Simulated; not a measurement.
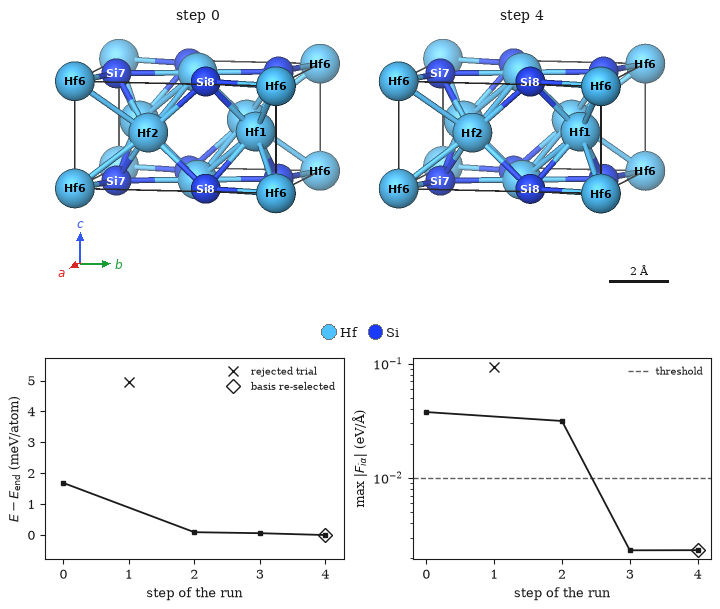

First and last geometry of a relaxation of crystalline Hf3Si2 (set up in P4/mbm), with the history of the run. The picture is a ball-and-stick view of the cell of the calculation, seen slightly off an axis.

All numbers below come from DFT PBE, scalar-relativistic, plane waves, PAW. Set-up: plane-wave cutoff 420 eV; k-point mesh 6 × 6 × 10; occupations gaussian; smearing width 0.1 eV; no spin polarisation; cell and atoms relaxed; force threshold 0.01 eV/Å; at most 80 steps.

Did the run converge, and what did it change?

It converged. No atom moves by more than 0.005 Å relative to the cell. The drawn cell changes as follows: a = b 6.990 → 7.034 Å (+0.6 %), c 3.663 → 3.665 Å (0.0 %); the volume changes by +1.3 %. Near-neighbour distances that change, for instance: Hf–Hf 3.425 → 3.450 Å, Si–Si 2.444 → 2.466 Å, Hf–Si 2.769 → 2.785 Å, Hf–Hf 3.168 → 3.182 Å. The space group stays P4/mbm (No. 127). Over 2 accepted moves (4 points after the start) the energy falls by 1.7 meV per atom. Largest force component: 0.038 eV/Å at the start, 0.0023 eV/Å at the end. Pressure: 1.99 GPa at the start and −0.01 GPa at the end. The line search rejected the trial step at point 1 of the run, counted from 0. At 1 point the geometry stayed and the basis and grid were re-selected for the new cell (energy shift of 0.1 meV per atom at most each time).

```tsv
step	E − E(0), meV/atom	largest force component, eV/Å	pressure, GPa	volume, Å³/atom	note
0	0.00	0.0377	1.99	17.898	
1	3.26	0.0934	-3.13	18.532	rejected
2	-1.59	0.0315	-0.06	18.138	
3	-1.63	0.0023	-0.01	18.132	
4	-1.69	0.0023	-0.01	18.132	same geometry, new basis
```

Time and hardware: the PBE cell relaxation behind this (10 atoms in its input) needed 5.3 min of wall time on one thread of Intel Xeon Platinum 8488C (Sapphire Rapids), with a peak memory of 1 GiB. Command: `dft run input.yaml --threads 1 --pin off --max-ram 2560MiB --backend cpu --events-out ev --progress --plain --runs-dir out`. The host was shared with other jobs. The program was a development build.
